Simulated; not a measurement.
LiW4S8: geometry relaxation (part 3 of 3)

LiW4S8 (defect cell, 13 atoms in the cell); DFT PBE, scalar-relativistic, plane waves, PAW, spin-polarised; cutoff 420 eV, 3×3×3 k-mesh, Gaussian smearing of 0.02 eV, collinear spins. The structure derives from a Materials Project entry. It belongs to a series of runs on one base structure; here: Li interstitial, charge +0, atoms relaxed.

Geometry of the input (Å; fractional positions):
```
3.1877  5.5213  0.0000
6.3755  0.0000  0.0000
3.1877  1.8404  -7.4744
W  0.0007  0.0007  0.9980
W  0.0007  0.5007  0.9980
W  0.5007  0.0007  0.9980
W  0.5007  0.5007  0.9980
S  0.4041  0.4041  0.7878
S  0.4041  0.9041  0.7878
S  0.9041  0.4041  0.7878
S  0.9041  0.9041  0.7878
S  0.2639  0.2639  0.2082
S  0.2639  0.7639  0.2082
S  0.7639  0.2639  0.2082
S  0.7639  0.7639  0.2082
Li 0.8301  0.8115  0.5003
```

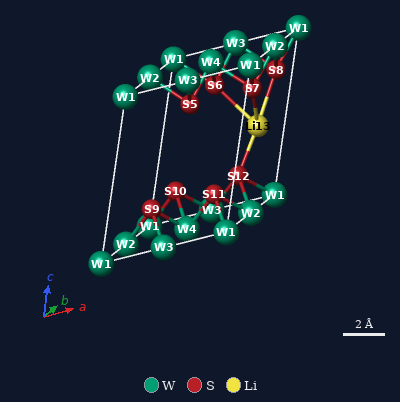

The geometry at step 4 of the log (ball-and-stick view of the cell of the calculation, seen slightly off an axis; atoms are numbered from 1 in the order of the input).

```
SCF converged after 5 iterations
Magnetization: -0.0001 μB (53.5000 up, 53.5000 down)
Absolute magnetization: 0.0001 μB (∫|ρ↑−ρ↓|, with the PAW one-centre terms)
Spin contamination: 0.0000 ħ² per cell (⟨S²⟩ above its minimum at these occupations)
Per-site moments (μB) at R_I (Å): [(-9.028273546090641e-6, 1.0034123191150568), (-9.475207704911235e-6, 0.9937298044212297), (-8.87587867302524e-6, 0.9936180602708652), (-1.0621682040706494e-5, 0.9940645175829954), (-1.0459580515112617e-6, 0.9936180602708652), (-1.9254167305403995e-6, 1.0034288166599472), (-2.003582830557318e-6, 1.0034123191150568), (-1.6798860382425686e-6, 1.0038384799701745), (-9.783016334351597e-7, 0.9952457059555402), (-2.1536347973567838e-6, 1.0039699534571986), (-2.247713965900019e-6, 1.0037046159109224), (-1.8629637032712874e-6, 1.004438203869796), (-1.2497868373243171e-6, 1.0971057493236667)]
Free energy (F): -48970.719648 eV
Harris-Foulkes:  -48970.719648 eV  (|F-HF|=6.55e-11)
Internal energy: -48970.717660 eV  (E = F + TS)
E sigma→0 (E₀):  -48970.718654 eV
Entropy (-TS):   -0.001988 eV (-0.153 meV/atom)
Fermi energy:    10.305059 eV
--- Per-component energies (eV) ---
  E_band       = -1081.914921
  E_kinetic    = 2684.196097
  E_local      = -10412.277026  (includes V_loc(G=0)·N_el)
  E_nonlocal   = 195.532067
  E_hartree    = 4338.074159
  E_xc         = -1858.039084
  E_vxc        = -1672.253180  (∫ρ·V_xc dr)
  E_paw        = -39073.593305  (= ΣΔE_a)
  E_vpaw       = -553.261714  (= ΣTr[D̂ρ^β])
  E_aug_tail   = -0.000222  (compensation charges beyond the density's cutoff)
  E_ewald      = -4844.610345
  E_smearing   = -0.001988  (= −TS)
  E_closure    = -0.000000  (closes the sum)
  Σ components = -48970.719648   (vs F -48970.719648, Δ=0.00e0)
--- Forces (eV/Å), atoms counted from 1 ---
  atom   1  W     -0.00612954    -0.00231471     0.00049260
  atom   2  W      0.00765983     0.00046767     0.00346610
  atom   3  W      0.00118987     0.00563627     0.00232608
  atom   4  W     -0.00287892    -0.00438108     0.00486534
  atom   5  S     -0.00134896    -0.00031054    -0.00397332
  atom   6  S     -0.00035169    -0.00509443    -0.00362526
  atom   7  S     -0.00650488     0.00402629    -0.00543146
  atom   8  S      0.00215266     0.00189505    -0.00050644
  atom   9  S     -0.00301973    -0.00022871     0.00288112
  atom  10  S      0.00377052     0.00634635     0.00203884
  atom  11  S      0.00772901    -0.00186710     0.00094503
  atom  12  S     -0.00346595    -0.00370943     0.00092636
  atom  13  Li     0.00119708    -0.00046532    -0.00440304
  max |Σ_I F_I| component: 1.93e-6 eV/Å
--- Band table (eV; the first three rows and the last of 28) ---
  k-point 0 ↑: bands = ["-65.4020", "-65.3880", "-65.3823", "-65.3543", "-38.0901", "-29.8428", "-29.8367", "-29.8337", "-29.6966", "-29.6472", "-29.6388", "-29.5982", "-29.5981", "-29.5807", "-29.5774", "-29.5083", "-29.5065", "-6.2858", "-4.7463", "-4.2152", "-4.2129", "-4.1205", "-3.9870", "-3.9365", "-3.9260", "1.9004", "1.9430", "2.0140", "2.0144", "3.2056", "3.2480", "3.2539", "3.9752", "3.9800", "4.1052", "5.1129", "5.1144", "5.1504", "5.7376", "5.7391", "5.9602", "5.9687", "5.9866", "6.2947", "6.9050", "6.9057", "7.0688", "7.1906", "7.2003", "7.4958", "7.4964", "7.5239", "7.9523", "11.2764", "11.2786", "11.3107", "11.3142", "11.4026", "11.4118", "11.4661", "11.6354", "11.7060", "11.7179", "12.0541", "12.0850", "12.3928", "13.0291"]
  k-point 1 ↑: bands = ["-65.4020", "-65.3880", "-65.3823", "-65.3543", "-38.0901", "-29.8428", "-29.8367", "-29.8337", "-29.6967", "-29.6472", "-29.6388", "-29.5982", "-29.5981", "-29.5807", "-29.5774", "-29.5083", "-29.5065", "-6.2730", "-4.7731", "-4.2221", "-4.2199", "-4.1259", "-3.9812", "-3.9279", "-3.9174", "1.9348", "2.0036", "2.0038", "2.0364", "3.2237", "3.2630", "3.2687", "3.9158", "3.9206", "4.0613", "5.1079", "5.1094", "5.1463", "5.7385", "5.7403", "5.7799", "6.0501", "6.1002", "6.1219", "6.9072", "6.9078", "7.0791", "7.2036", "7.2135", "7.4415", "7.4429", "7.5102", "8.3463", "11.2788", "11.2808", "11.3097", "11.3132", "11.4042", "11.4132", "11.4711", "11.5894", "11.7326", "11.7378", "12.1425", "12.1805", "12.5080", "12.9327"]
  k-point 2 ↑: bands = ["-65.4000", "-65.3876", "-65.3842", "-65.3548", "-38.0901", "-29.8055", "-29.7914", "-29.7603", "-29.6845", "-29.6519", "-29.6460", "-29.6374", "-29.6171", "-29.6003", "-29.5851", "-29.5664", "-29.5260", "-5.8530", "-4.8379", "-4.5734", "-4.2357", "-4.2153", "-4.1404", "-3.9560", "-3.9139", "2.4237", "2.5234", "2.5363", "2.7119", "3.2303", "3.2487", "3.8144", "3.9271", "4.1318", "4.1907", "4.7192", "4.8619", "4.8723", "5.2673", "5.4566", "5.6088", "5.6435", "6.1215", "6.1872", "6.2221", "6.2527", "6.3372", "6.8775", "6.9354", "7.2484", "7.7459", "7.8765", "8.0402", "10.4049", "10.7703", "10.8726", "10.9109", "11.0990", "11.2518", "11.2554", "11.7160", "11.7639", "11.8251", "11.8685", "11.9616", "11.9962", "12.8043"]
  k-point 13 ↓: bands = ["-65.3984", "-65.3894", "-65.3838", "-65.3550", "-38.0901", "-29.7636", "-29.7287", "-29.7136", "-29.7076", "-29.6776", "-29.6720", "-29.6573", "-29.6456", "-29.6016", "-29.5718", "-29.5700", "-29.5661", "-5.1385", "-5.1284", "-5.0778", "-4.3307", "-4.2753", "-4.2574", "-3.8797", "-3.7689", "2.7462", "3.0343", "3.0806", "3.1423", "3.1814", "3.7881", "3.8140", "3.8347", "3.9780", "4.4142", "4.4487", "4.4722", "4.5324", "4.9217", "4.9926", "5.0468", "5.1177", "5.8386", "6.1102", "6.2388", "6.3014", "6.8197", "6.8444", "6.9636", "7.5814", "7.5995", "7.6133", "8.5369", "10.0032", "10.2291", "10.3158", "10.5378", "11.0861", "11.1333", "11.2184", "11.2693", "11.3745", "11.4685", "11.5129", "12.2963", "12.7811", "12.8176"]
--- Relaxed structure (7 steps of the walk, 7 accepted, 0 SCFs on fresh bases) ---
  F+E_penalty+E_count = -48970.71964758 eV   max|allowed force component| = 7.729e-3 eV/Å
  atoms:
    - { symbol: W, position: [0.000962410871940933, -5.050493481795204e-5, 0.9968991765892955] }
    - { symbol: W, position: [0.007604513196093565, 0.493067182060934, 1.0017048033614782] }
    - { symbol: W, position: [0.4944444998606217, 0.0064785870849821126, 1.0017104834585198] }
    - { symbol: W, position: [0.49534986642323764, 0.49369988672952, 1.001714662682644] }
    - { symbol: S, position: [0.4042504165303822, 0.4030542055981659, 0.7866241478055708] }
    - { symbol: S, position: [0.40925962912650676, 0.8990680838078702, 0.7890448902780077] }
    - { symbol: S, position: [0.9004306504157679, 0.40807398019584373, 0.7888380203899317] }
    - { symbol: S, position: [0.9003364240118149, 0.899014005992991, 0.789539515195559] }
    - { symbol: S, position: [0.260600365454959, 0.25944786167814865, 0.21755606014070777] }
    - { symbol: S, position: [0.2616021757571709, 0.7617875295187376, 0.2110794377860752] }
    - { symbol: S, position: [0.7631324220252763, 0.2602028833542179, 0.21123256021335157] }
    - { symbol: S, position: [0.7635039789070238, 0.7620734913786619, 0.2106099820911027] }
    - { symbol: Li, position: [0.8433968458192043, 0.840421485234744, 0.46932577340775555] }
--- Löwdin populations: 13 sites ---
  site symbol       q [e]    m [muB]
     0      W     13.5408    -0.0000
     1      W     13.5385    -0.0000
     2      W     13.5388    -0.0000
     3      W     13.5380    -0.0000
     4      S      6.1209    -0.0000
     5      S      6.1926    -0.0000
     6      S      6.1926    -0.0000
     7      S      6.1933    -0.0000
     8      S      6.1379    -0.0000
     9      S      6.2165    -0.0000
    10      S      6.2154    -0.0000
    11      S      6.2179    -0.0000
    12     Li      2.3783    -0.0000
  spilling = 0.009145 (of n_electrons = 107.000000)
```

### File populations.tsv
```
# site	symbol	l	j	q_up	q_dn
# orbitals = lowdin
# n_electrons = 107.000000
# spilling = 0.009145
0	W	0_5S	-	0.988615	0.988615
0	W	0_6S	-	0.298626	0.298626
0	W	1_5P	-	2.997999	2.997999
0	W	2_5D	-	2.485134	2.485147
1	W	0_5S	-	0.988820	0.988820
1	W	0_6S	-	0.302627	0.302628
1	W	1_5P	-	2.998045	2.998045
1	W	2_5D	-	2.479776	2.479789
2	W	0_5S	-	0.988822	0.988822
2	W	0_6S	-	0.302589	0.302590
2	W	1_5P	-	2.998045	2.998045
2	W	2_5D	-	2.479918	2.479931
3	W	0_5S	-	0.988819	0.988819
3	W	0_6S	-	0.302693	0.302693
3	W	1_5P	-	2.998046	2.998046
3	W	2_5D	-	2.479445	2.479460
4	S	0_3S	-	0.889324	0.889324
4	S	1_3P	-	2.171139	2.171141
5	S	0_3S	-	0.883634	0.883634
5	S	1_3P	-	2.212659	2.212662
6	S	0_3S	-	0.883496	0.883496
6	S	1_3P	-	2.212785	2.212788
7	S	0_3S	-	0.883818	0.883818
7	S	1_3P	-	2.212844	2.212847
8	S	0_3S	-	0.889564	0.889564
8	S	1_3P	-	2.179395	2.179398
9	S	0_3S	-	0.877675	0.877675
9	S	1_3P	-	2.230554	2.230558
10	S	0_3S	-	0.877777	0.877777
10	S	1_3P	-	2.229925	2.229929
11	S	0_3S	-	0.877652	0.877652
11	S	1_3P	-	2.231310	2.231313
12	Li	0_1S	-	0.997497	0.997497
12	Li	0_2S	-	0.191640	0.191642
```

### Trajectory as extended XYZ (Å, eV, eV/Å), 7 frames, from step=1 to step=7
```
13
Lattice="3.1877 5.5213 0.0000 6.3755 0.0000 0.0000 3.1877 1.8404 -7.4744" Properties=species:S:1:pos:R:3:forces:R:3 step=1 energy=-48970.64827
W     3.1877    1.8404   -7.4593   -0.0001   0.0019   0.1168
W     6.3755    1.8404   -7.4593   -0.0022   0.1692  -0.1073
W     4.7816    4.6011   -7.4593    0.1452  -0.0876  -0.0961
W     7.9694    4.6011   -7.4593   -0.1459  -0.0854  -0.1235
S     6.3755    3.6809   -5.8882    0.0038   0.0004   0.0723
S     9.5632    3.6809   -5.8882    0.0021   0.2559   0.2684
S     7.9694    6.4416   -5.8882    0.2250  -0.1282   0.2609
S    11.1571    6.4416   -5.8882   -0.2116  -0.1231   0.2686
S     3.1877    1.8404   -1.5558    0.0232   0.0010  -0.0718
S     6.3755    1.8404   -1.5558   -0.0384  -0.0913  -0.2327
S     4.7816    4.6011   -1.5558   -0.0820   0.0234  -0.2071
S     7.9694    4.6011   -1.5558    0.0753   0.0637  -0.2582
Li    9.4148    5.5039   -3.7393    0.0055   0.0001   0.1098
13
Lattice="3.1877 5.5213 0.0000 6.3755 0.0000 0.0000 3.1877 1.8404 -7.4744" Properties=species:S:1:pos:R:3:forces:R:3 step=2 energy=-48970.68048
W     3.1862    1.8405   -7.4106    0.0297   0.0077  -0.2732
W     6.3739    1.8504   -7.4859   -0.0221   0.2609   0.1373
W     4.7882    4.5955   -7.4876    0.2211  -0.1500   0.1461
W     7.9584    4.5949   -7.4843   -0.2119  -0.1194   0.1279
S     6.3726    3.6805   -5.8992   -0.0067   0.0004  -0.0296
S     9.5627    3.7375   -5.8704   -0.0034  -0.1922   0.0101
S     8.0178    6.4128   -5.8705   -0.1769   0.0986   0.0147
S    11.1078    6.4128   -5.8718    0.1559   0.0906   0.0129
S     3.1890    1.8400   -1.5973   -0.0240   0.0008  -0.0982
S     6.3687    1.8053   -1.5713    0.0226   0.0931  -0.0283
S     4.7491    4.6152   -1.5686    0.0772  -0.0318  -0.0372
S     7.9971    4.6203   -1.5724   -0.0846  -0.0623  -0.0263
Li    9.4369    5.5093   -3.6626    0.0230   0.0035   0.0437
13
Lattice="3.1877 5.5213 0.0000 6.3755 0.0000 0.0000 3.1877 1.8404 -7.4744" Properties=species:S:1:pos:R:3:forces:R:3 step=3 energy=-48970.70429
W     3.1863    1.8405   -7.4356    0.0232   0.0047  -0.0130
W     6.3716    1.8609   -7.4792   -0.0323   0.1990   0.0318
W     4.7962    4.5891   -7.4799    0.1680  -0.1216   0.0294
W     7.9484    4.5899   -7.4787   -0.1602  -0.0798   0.0351
S     6.3717    3.6803   -5.8871    0.0032   0.0006  -0.0298
S     9.5609    3.7178   -5.8729   -0.0061  -0.0258  -0.0608
S     7.9996    6.4221   -5.8723   -0.0272   0.0102  -0.0650
S    11.1232    6.4225   -5.8751    0.0179   0.0121  -0.0556
S     3.1862    1.8399   -1.6028   -0.0038   0.0005   0.0111
S     6.3693    1.8202   -1.5760    0.0046   0.0579   0.0250
S     4.7610    4.6085   -1.5743    0.0483  -0.0262   0.0212
S     7.9829    4.6116   -1.5763   -0.0532  -0.0343   0.0296
Li    9.4513    5.5116   -3.6424    0.0176   0.0027   0.0409
13
Lattice="3.1877 5.5213 0.0000 6.3755 0.0000 0.0000 3.1877 1.8404 -7.4744" Properties=species:S:1:pos:R:3:forces:R:3 step=4 energy=-48970.71651
W     3.1856    1.8405   -7.4514   -0.0111  -0.0024   0.1184
W     6.3648    1.8843   -7.4798    0.0071  -0.0333  -0.0320
W     4.8133    4.5741   -7.4800   -0.0259   0.0248  -0.0386
W     7.9259    4.5796   -7.4798    0.0226   0.0151  -0.0225
S     6.3697    3.6801   -5.8741    0.0072  -0.0004  -0.0026
S     9.5569    3.7111   -5.8853   -0.0052   0.0001  -0.0885
S     7.9907    6.4242   -5.8835   -0.0017  -0.0026  -0.0915
S    11.1248    6.4251   -5.8896   -0.0060  -0.0009  -0.0910
S     3.1828    1.8397   -1.6211    0.0039  -0.0011   0.0553
S     6.3671    1.8328   -1.5766   -0.0012   0.0040   0.0507
S     4.7687    4.6022   -1.5766    0.0044  -0.0025   0.0433
S     7.9681    4.6037   -1.5744   -0.0059  -0.0020   0.0696
Li    9.4901    5.5177   -3.5803    0.0118   0.0011   0.0294
13
Lattice="3.1877 5.5213 0.0000 6.3755 0.0000 0.0000 3.1877 1.8404 -7.4744" Properties=species:S:1:pos:R:3:forces:R:3 step=5 energy=-48970.71934
W     3.1828    1.8402   -7.4545   -0.0050  -0.0020   0.0645
W     6.3621    1.8856   -7.4851    0.0095  -0.0020  -0.0156
W     4.8124    4.5730   -7.4852   -0.0009   0.0090  -0.0182
W     7.9220    4.5790   -7.4851   -0.0034  -0.0044  -0.0111
S     6.3679    3.6799   -5.8788   -0.0005  -0.0006   0.0156
S     9.5538    3.7094   -5.8974   -0.0011   0.0125   0.0062
S     7.9865    6.4245   -5.8956    0.0081  -0.0050   0.0044
S    11.1228    6.4255   -5.9019   -0.0152  -0.0078   0.0095
S     3.1805    1.8394   -1.6239   -0.0017  -0.0008   0.0030
S     6.3650    1.8341   -1.5762    0.0024   0.0038  -0.0210
S     4.7675    4.6015   -1.5771    0.0040  -0.0001  -0.0254
S     7.9642    4.6025   -1.5726   -0.0033  -0.0024  -0.0162
Li    9.5210    5.5203   -3.5192    0.0071  -0.0002   0.0042
13
Lattice="3.1877 5.5213 0.0000 6.3755 0.0000 0.0000 3.1877 1.8404 -7.4744" Properties=species:S:1:pos:R:3:forces:R:3 step=6 energy=-48970.71965
W     3.1806    1.8401   -7.4513   -0.0061  -0.0023   0.0005
W     6.3610    1.8856   -7.4872    0.0077   0.0005   0.0035
W     4.8107    4.5736   -7.4872    0.0012   0.0056   0.0023
W     7.9198    4.5786   -7.4873   -0.0029  -0.0044   0.0049
S     6.3659    3.6797   -5.8796   -0.0013  -0.0003  -0.0040
S     9.5519    3.7119   -5.8977   -0.0004  -0.0051  -0.0036
S     7.9866    6.4234   -5.8961   -0.0065   0.0040  -0.0054
S    11.1186    6.4242   -5.9014    0.0021   0.0019  -0.0005
S     3.1784    1.8393   -1.6261   -0.0030  -0.0002   0.0029
S     6.3636    1.8329   -1.5777    0.0038   0.0064   0.0020
S     4.7650    4.6023   -1.5788    0.0077  -0.0019   0.0009
S     7.9638    4.6032   -1.5742   -0.0035  -0.0037   0.0009
Li    9.5427    5.5205   -3.5079    0.0013  -0.0005  -0.0044
13
Lattice="3.1877 5.5213 0.0000 6.3755 0.0000 0.0000 3.1877 1.8404 -7.4744" Properties=species:S:1:pos:R:3:forces:R:3 step=7 energy=-48970.71965
W     3.1806    1.8401   -7.4513   -0.0061  -0.0023   0.0005
W     6.3610    1.8856   -7.4872    0.0077   0.0005   0.0035
W     4.8107    4.5736   -7.4872    0.0012   0.0056   0.0023
W     7.9198    4.5786   -7.4873   -0.0029  -0.0044   0.0049
S     6.3659    3.6797   -5.8796   -0.0013  -0.0003  -0.0040
S     9.5519    3.7119   -5.8977   -0.0004  -0.0051  -0.0036
S     7.9866    6.4234   -5.8961   -0.0065   0.0040  -0.0054
S    11.1186    6.4242   -5.9014    0.0022   0.0019  -0.0005
S     3.1784    1.8393   -1.6261   -0.0030  -0.0002   0.0029
S     6.3636    1.8329   -1.5777    0.0038   0.0063   0.0020
S     4.7650    4.6023   -1.5788    0.0077  -0.0019   0.0009
S     7.9638    4.6032   -1.5742   -0.0035  -0.0037   0.0009
Li    9.5427    5.5205   -3.5079    0.0012  -0.0005  -0.0044
```

### Summary

```json
{"quantity": "outcome", "value": "converged"}
{"quantity": "electrons treated", "value": "107"}
{"quantity": "free energy", "value": "−48970.7196 eV"}
{"quantity": "Fermi energy", "value": "10.305 eV"}
{"quantity": "gap on the k-point mesh", "value": "none (metallic)"}
{"quantity": "net moment of the cell", "value": "0.00 μB"}
{"quantity": "integrated absolute moment", "value": "0.00 μB"}
{"quantity": "final volume", "value": "263.11 Å³"}
{"quantity": "largest force (length of the vector) at the end", "value": "0.009 eV/Å"}
{"quantity": "wall time", "value": "2.5 min (CPU time 9.8 min)"}
{"quantity": "peak memory", "value": "0.94 GiB"}
```

### Remarks

The program warns: starting moments were lost or changed. Spin–orbit coupling is left out, which matters for W.
